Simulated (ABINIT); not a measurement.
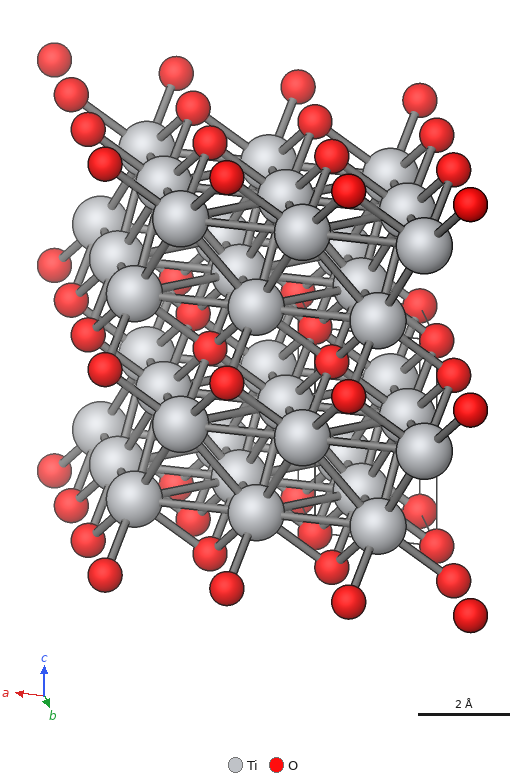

*The input geometry (ball-and-stick view of the cell of the calculation, repeated 3 × 3 × 2, seen at an oblique angle). An atom can appear more than once, as a periodic image.*

## Ti$_{2}$O: optical-spectrum calculation (part 1 of 2)

Ti$_{2}$O (P-3m1, 3 atoms in the cell), computed with Kohn-Sham DFT of a periodic cell, PBEsol, PseudoDojo NC SR PBEsol v0.4.1 standard, no spin polarisation (ABINIT 10.8.3).

The structure derives from an entry of the Crystallography Open Database.

Input file
```
# Datasets
ndtset 3

# Pseudopotentials
pp_dirpath "./"
pseudos "Ti.upf, O.upf"

# Structure
acell 3*1.0 Angstrom
rprim
     2.9194000000     0.0000000000     0.0000000000
    -1.4597000000     2.5282745638     0.0000000000
     0.0000000000     0.0000000000     4.7130000000
ntypat 2
znucl 22 8
natom 3
typat 1 1 2
xred
            1/3            2/3   0.7212600000
            2/3            1/3   0.2787400000
            0.0            0.0            0.0

# Plane-wave basis
ecut 38.0

# k points
ngkpt 12 12 8
nshiftk 1
shiftk 0.0 0.0 0.5
istwfk *1

# Exchange and correlation
ixc -116133

# Bands and occupations
occopt 3
tsmear 0.05 eV

# SCF cycle
nstep 80

# Output
iomode 3
prteig 0
prtebands 0

# Dataset 1: ground state
nband1 19
tolvrs1 1.0e-12
prtden1 1
prtwf1 0
kptopt1 1

# Dataset 2: empty bands at fixed density
iscf2 -3
getden2 1
nband2 27
nbdbuf2 4
tolwfr2 1.0e-12
nstep2 120
prtden2 0
kptopt2 1

# Dataset 3: wave functions and velocity matrix elements in the full zone
optdriver3 8
wfk_task3 "wfk_optics_fullbz"
getwfk3 2
nband3 23
kptopt3 1
prtevk3 1
inclvkb3 2
```

File optic.abi
```
&FILES
 ddkfile_1 = 'runo_DS3_1_EVK.nc',
 ddkfile_2 = 'runo_DS3_2_EVK.nc',
 ddkfile_3 = 'runo_DS3_3_EVK.nc',
 wfkfile = 'runo_DS3_WFK.nc'
/
&PARAMETERS
 broadening = 0.001837,
 domega = 0.002,
 maxomega = 0.8,
 scissor = 0.000000,
 tolerance = 0.002
/
&COMPUTATIONS
 num_lin_comp = 2,
 lin_comp = 11,33,
 num_nonlin_comp = 0
/
```

Hardware: 1 thread of Arm Neoverse V1, 112 GiB of memory available, shared host.

Run as:
```bash
abinit run.abi > log 2>&1
optic optic.abi > optic.log 2>&1
```

Output
```
.Version 10.8.3 of ABINIT
 DATASET    1 : space group P-3 m 1 (#164); Bravais hP (primitive hexag.)
================================================================================
 Values of the parameters that define the memory need for DATASET  1.
     intxc =       0    ionmov =       0      iscf =       7    lmnmax =       6
     lnmax =       6     mgfft =      50  mpssoang =       3    mqgrid =    3001
     natom =       3  nloc_mem =       1    nspden =       1   nspinor =       1
    nsppol =       1      nsym =      12    n1xccc =    2501    ntypat =       2
    occopt =       3   xclevel =       2
       mpw =        2653          nfft =       51200          nkpt =         124
================================================================================
================================================================================

 DATASET    2 : space group P-3 m 1 (#164); Bravais hP (primitive hexag.)
================================================================================
 Values of the parameters that define the memory need for DATASET  2.
     intxc =       0    ionmov =       0      iscf =      -3    lmnmax =       6
     lnmax =       6     mgfft =      50  mpssoang =       3    mqgrid =    3001
     natom =       3  nloc_mem =       1    nspden =       1   nspinor =       1
    nsppol =       1      nsym =      12    n1xccc =    2501    ntypat =       2
    occopt =       3   xclevel =       2
       mpw =        2653          nfft =       51200          nkpt =         124
================================================================================
================================================================================

 DATASET    3 : space group P-3 m 1 (#164); Bravais hP (primitive hexag.)
================================================================================
 Values of the parameters that define the memory need for DATASET  3.
     intxc =       0    ionmov =       0      iscf =       7    lmnmax =       6
     lnmax =       6     mgfft =      50  mpssoang =       3    mqgrid =    3001
     natom =       3  nloc_mem =       1    nspden =       1   nspinor =       1
    nsppol =       1      nsym =      12    n1xccc =    2501    ntypat =       2
    occopt =       3   xclevel =       2
       mpw =        2653          nfft =       51200          nkpt =         124
================================================================================
================================================================================

--------------------------------------------------------------------------------
------------- Echo of variables that govern the present computation ------------
--------------------------------------------------------------------------------
 -outvars: echo values of preprocessed input variables --------
            acell      1.8897261259E+00  1.8897261259E+00  1.8897261259E+00 Bohr
              amu      4.78800000E+01  1.59994000E+01
             ecut      3.80000000E+01 Hartree
           getden1          0
           getden2          1
           getden3          0
           getwfk1          0
           getwfk2          0
           getwfk3          2
             iscf1          7
             iscf2         -3
             iscf3          7
              ixc     -116133
           jdtset        1    2    3
                       outvar_i_n : Printing only first  50 k-points.
         kptrlatt       12    0    0      0   12    0      0    0    8
          kptrlen      6.62023974E+01
            natom           3
            nband1         19
            nband2         27
            nband3         23
           nbdbuf1          0
           nbdbuf2          4
           nbdbuf3          0
           ndtset           3
            ngfft          32      32      50
             nkpt         124
            nstep1         80
            nstep2        120
            nstep3         80
             nsym          12
           ntypat           2
                       prtocc : prtvol=0, do not print more k-points.
                       prtocc : prtvol=0, do not print more k-points.
                       prtocc : prtvol=0, do not print more k-points.
           occopt           3
        optdriver1          0
        optdriver2          0
        optdriver3          8
           prtden1          1
           prtden2          0
           prtden3          1
        prtebands           0
           prteig           0
           prtevk1          0
           prtevk2          0
           prtevk3          1
            prtwf1          0
            prtwf2          1
            prtwf3          1
            rprim      2.9194000000E+00  0.0000000000E+00  0.0000000000E+00
                      -1.4597000000E+00  2.5282745638E+00  0.0000000000E+00
                       0.0000000000E+00  0.0000000000E+00  4.7130000000E+00
           shiftk      0.00000000E+00  0.00000000E+00  5.00000000E-01
          spgroup         164
           tolvrs1     1.00000000E-12
           tolvrs2     0.00000000E+00
           tolvrs3     0.00000000E+00
           tolwfr1     0.00000000E+00
           tolwfr2     1.00000000E-12
           tolwfr3     0.00000000E+00
           tsmear      1.83746611E-03 Hartree
            typat      1  1  2
         wfk_task1          0
         wfk_task2          0
         wfk_task3          7
                       outvars : Printing only first  50 k-points.
           xangst     -1.4852770085E-17  1.6855163759E+00  3.3992983800E+00
                       1.4597000000E+00  8.4275818793E-01  1.3137016200E+00
                       0.0000000000E+00  0.0000000000E+00  0.0000000000E+00
            xcart     -2.8067667671E-17  3.1851643311E+00  6.4237429584E+00
                       2.7584332260E+00  1.5925821656E+00  2.4825362730E+00
                       0.0000000000E+00  0.0000000000E+00  0.0000000000E+00
             xred      3.3333333333E-01  6.6666666667E-01  7.2126000000E-01
                       6.6666666667E-01  3.3333333333E-01  2.7874000000E-01
                       0.0000000000E+00  0.0000000000E+00  0.0000000000E+00
            znucl       22.00000    8.00000

================================================================================

 chkinp: Checking input parameters for consistency, jdtset=   1.

 chkinp: Checking input parameters for consistency, jdtset=   2.

 chkinp: Checking input parameters for consistency, jdtset=   3.

================================================================================
== DATASET  1 ==================================================================

--- !DatasetInfo
iteration_state: {dtset: 1, }
dimensions: {natom: 3, nkpt: 124, mband: 19, nsppol: 1, nspinor: 1, nspden: 1, mpw: 2653, }
cutoff_energies: {ecut:  38.0, pawecutdg:  -1.0, }
electrons: {nelect:   3.00000000E+01, charge:   0.00000000E+00, occopt:   3.00000000E+00, tsmear:   1.83746611E-03, }
meta: {optdriver: 0, ionmov: 0, optcell: 0, iscf: 7, paral_kgb: 0, }
...

 Real(R)+Recip(G) space primitive vectors, cartesian coordinates (Bohr,Bohr^-1):
 R(1)=  5.5168665  0.0000000  0.0000000  G(1)=  0.1812623  0.1046518  0.0000000
 R(2)= -2.7584332  4.7777465  0.0000000  G(2)=  0.0000000  0.2093037  0.0000000
 R(3)=  0.0000000  0.0000000  8.9062792  G(3)=  0.0000000  0.0000000  0.1122803
 Unit cell volume ucvol=  2.3475339E+02 bohr^3
 Angles (23,13,12)=  9.00000000E+01  9.00000000E+01  1.20000000E+02 degrees

 getcut: wavevector=  0.0000  0.0000  0.0000  ngfft=  32  32  50
         ecut(hartree)=     38.000   => boxcut(ratio)=   2.02310

--- Pseudopotential description ------------------------------------------------
- pspini: atom type   1  psp file is ./Ti.upf
  22.00000  12.00000  180301                  znucl, zion, pspdat
12 -116133 2 -1 1586                          pspcod,pspxc,lmax,lloc,mmax
     nproj     2     2     2

- pspini: atom type   2  psp file is ./O.upf
   8.00000   6.00000  180301                  znucl, zion, pspdat
12 -116133 2 -1 936                           pspcod,pspxc,lmax,lloc,mmax
     nproj     2     2     1

   1.07302515E+03                                ecore*ucvol(ha*bohr**3)
--------------------------------------------------------------------------------

================================================================================

--- !BeginCycle
iteration_state: {dtset: 1, }
solver: {iscf: 7, nstep: 80, nline: 4, wfoptalg: 0, }
tolerances: {tolvrs: 1.00E-12, }
...

     iter   Etot(hartree)      deltaE(h)  residm     vres2
 ETOT  1  -135.00303641054    -1.350E+02 1.942E-01 3.771E+02
 ETOT  2  -134.82728431985     1.758E-01 6.106E-02 1.637E+03
 ETOT  3  -135.20632619229    -3.790E-01 8.566E-03 2.698E+01
 ETOT  4  -135.21228469850    -5.959E-03 8.237E-03 7.950E-01
 ETOT  5  -135.21277178877    -4.871E-04 2.806E-03 8.193E-01
 ETOT  6  -135.21291519089    -1.434E-04 3.643E-03 1.899E-02
 ETOT  7  -135.21293704392    -2.185E-05 1.787E-03 5.131E-03
 ETOT  8  -135.21294259787    -5.554E-06 2.553E-03 7.520E-04
 ETOT  9  -135.21294429798    -1.700E-06 1.678E-03 4.745E-04
 ETOT 10  -135.21294491275    -6.148E-07 2.025E-03 1.801E-06
 ETOT 11  -135.21294510928    -1.965E-07 1.260E-03 4.429E-05
 ETOT 12  -135.21294519106    -8.178E-08 1.422E-03 4.206E-06
 ETOT 13  -135.21294521934    -2.828E-08 7.931E-04 1.115E-05
 ETOT 14  -135.21294523244    -1.310E-08 9.967E-04 1.824E-06
 ETOT 15  -135.21294523717    -4.727E-09 5.031E-04 3.026E-06
 ETOT 16  -135.21294523954    -2.371E-09 8.089E-04 8.138E-07
 ETOT 17  -135.21294524053    -9.948E-10 3.613E-04 2.580E-08
 ETOT 18  -135.21294524092    -3.876E-10 6.009E-04 1.924E-07
 ETOT 19  -135.21294524112    -2.008E-10 2.676E-04 8.359E-08
 ETOT 20  -135.21294524122    -9.777E-11 4.188E-04 6.801E-09
 ETOT 21  -135.21294524125    -2.828E-11 2.936E-04 3.020E-08
 ETOT 22  -135.21294524127    -2.325E-11 3.827E-04 3.795E-08
 ETOT 23  -135.21294524128    -8.839E-12 3.046E-04 1.290E-08
 ETOT 24  -135.21294524128    -4.633E-12 4.734E-04 9.095E-10
 ETOT 25  -135.21294524129    -4.320E-12 2.984E-04 7.854E-11
 ETOT 26  -135.21294524129    -1.705E-12 5.576E-04 8.185E-11
 ETOT 27  -135.21294524129     8.527E-14 3.049E-04 1.079E-11
 ETOT 28  -135.21294524129    -2.842E-13 6.171E-04 5.681E-12
 ETOT 29  -135.21294524129    -4.377E-12 3.255E-04 1.113E-12
 ETOT 30  -135.21294524129     1.393E-12 6.365E-04 2.506E-15

 At SCF step   30       vres2   =  2.51E-15 < tolvrs=  1.00E-12 =>converged.

 Cartesian components of stress tensor (hartree/bohr^3)
  sigma(1 1)= -7.45247224E-05  sigma(3 2)=  0.00000000E+00
  sigma(2 2)= -7.45247223E-05  sigma(3 1)=  0.00000000E+00
  sigma(3 3)= -2.46055938E-04  sigma(2 1)=  0.00000000E+00
```
